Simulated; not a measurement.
Input

```
crystal:
  lattice:
    - [8.8007915263, -6.4442994475, 0.0]
    - [8.8007915263, 6.4442994475, 0.0]
    - [0.0, 0.0, 12.8848861414]
  atoms:
    - { symbol: W, position: [0.1075875761, 0.1075875761, 0.0] }
    - { symbol: W, position: [0.8924124239, 0.8924124239, 0.0] }
    - { symbol: W, position: [0.3924124239, 0.3924124239, 0.5] }
    - { symbol: W, position: [0.6075875761, 0.6075875761, 0.5] }
    - { symbol: W, position: [0.5697703353, 0.4302296647, 0.3706029547] }
    - { symbol: W, position: [0.4302296647, 0.5697703353, 0.6293970453] }
    - { symbol: W, position: [0.9302296647, 0.0697703353, 0.8706029547] }
    - { symbol: W, position: [0.0697703353, 0.9302296647, 0.1293970453] }
    - { symbol: W, position: [0.8705995494, 0.1294004506, 0.0697518518] }
    - { symbol: W, position: [0.1294004506, 0.8705995494, 0.9302481482] }
    - { symbol: W, position: [0.6294004506, 0.3705995494, 0.5697518518] }
    - { symbol: W, position: [0.3705995494, 0.6294004506, 0.4302481482] }
    - { symbol: I, position: [0.269066939, 0.269066939, 0.0] }
    - { symbol: I, position: [0.730933061, 0.730933061, 0.0] }
    - { symbol: I, position: [0.230933061, 0.230933061, 0.5] }
    - { symbol: I, position: [0.769066939, 0.769066939, 0.5] }
    - { symbol: I, position: [0.0492906951, 0.176133475, 0.2102502192] }
    - { symbol: I, position: [0.9507093049, 0.823866525, 0.7897497808] }
    - { symbol: I, position: [0.4507093049, 0.323866525, 0.7102502192] }
    - { symbol: I, position: [0.323866525, 0.4507093049, 0.2897497808] }
    - { symbol: I, position: [0.5492906951, 0.676133475, 0.2897497808] }
    - { symbol: I, position: [0.676133475, 0.5492906951, 0.7102502192] }
    - { symbol: I, position: [0.176133475, 0.0492906951, 0.7897497808] }
    - { symbol: I, position: [0.823866525, 0.9507093049, 0.2102502192] }
    - { symbol: I, position: [0.6615889042, 0.3384110958, 0.1615647835] }
    - { symbol: I, position: [0.3384110958, 0.6615889042, 0.8384352165] }
    - { symbol: I, position: [0.8384110958, 0.1615889042, 0.6615647835] }
    - { symbol: I, position: [0.1615889042, 0.8384110958, 0.3384352165] }
    - { symbol: I, position: [0.0973929804, 0.6770963792, 0.0634081069] }
    - { symbol: I, position: [0.9026070196, 0.3229036208, 0.9365918931] }
    - { symbol: I, position: [0.4026070196, 0.8229036208, 0.5634081069] }
    - { symbol: I, position: [0.8229036208, 0.4026070196, 0.4365918931] }
    - { symbol: I, position: [0.5973929804, 0.1770963792, 0.4365918931] }
    - { symbol: I, position: [0.1770963792, 0.5973929804, 0.5634081069] }
    - { symbol: I, position: [0.6770963792, 0.0973929804, 0.9365918931] }
    - { symbol: I, position: [0.3229036208, 0.9026070196, 0.0634081069] }
basis:
  ecutwfc: 420
kpoints:
  mp_grid: { grid: [4, 4, 2] }
hamiltonian:
  xc: pbe
scf:
  occupations: { method: gaussian, width: 0.02 }
output:
  forces: true
  stress: true
  eigenvalues: true
  write_density: true
  write_potential: true
  elf: true
  volumetric_format: npy
relax:
  adjacent_minimum: "off"
  f_tol: 0.01
  max_steps: 80
  cell: { stress_tol: 0.05 }
```

Run with:

```sh
dft run input.yaml --threads 8 --pin off --max-ram 20480MiB --backend cpu --events-out ev --progress --plain --runs-dir out
```

Below, planes, directions and counts refer to the conventional cell (a = 17.59 Å, b = 12.88 Å, c = 12.88 Å, α = 90.00°, β = 90.00°, γ = 90.00°).

The fields are those of the relaxed geometry.

Space group Cmce; a cell that goes back to a database of computed crystals (as listed there, or changed since), not necessarily the ambient phase; started from the database_64 prototype, which need not be the ambient phase.

Level of theory: DFT PBE, scalar-relativistic, plane waves, PAW.

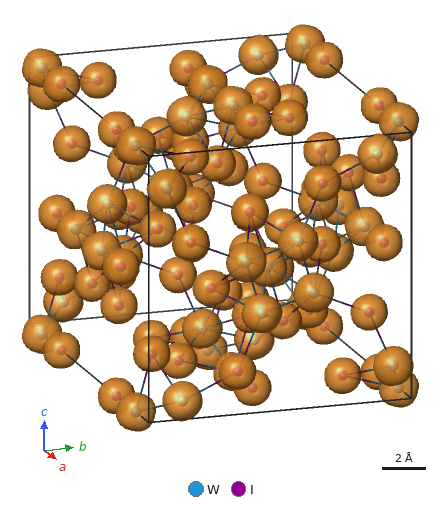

WI2. Isosurface of the valence electron density at 1 e/Å³ (orange), seen slightly off an axis. Sticks mark near contacts.

### Which contacts does the surface bridge?

At this value the density breaks into separate islands; it holds about 65 % of the electrons treated as valence (semicore included). It bridges none of the near contacts. It is pinched off along the shortest W–W (2.68 Å), W–I (2.82 Å) and W–I (2.94 Å) contacts. On the grid the lowest density along these lines, outside the cores, is 0.55 e/Å³ (W–W, 2.68 Å), 0.34 e/Å³ (W–I, 2.82 Å) and 0.3 e/Å³ (W–I, 2.94 Å).

### Metal or insulator at this level of theory?

It is gapped, with a Kohn–Sham gap of 2.0 eV at the computed k-points (the band edges may lie off the mesh, which would make the gap smaller).

Run time: the PBE cell relaxation behind this (36 atoms in its input) took 6.6 min of wall time on 8 threads of Intel Xeon Platinum 8488C (Sapphire Rapids), with a peak memory of 16 GiB. The host was shared with other jobs. The program was a development build.
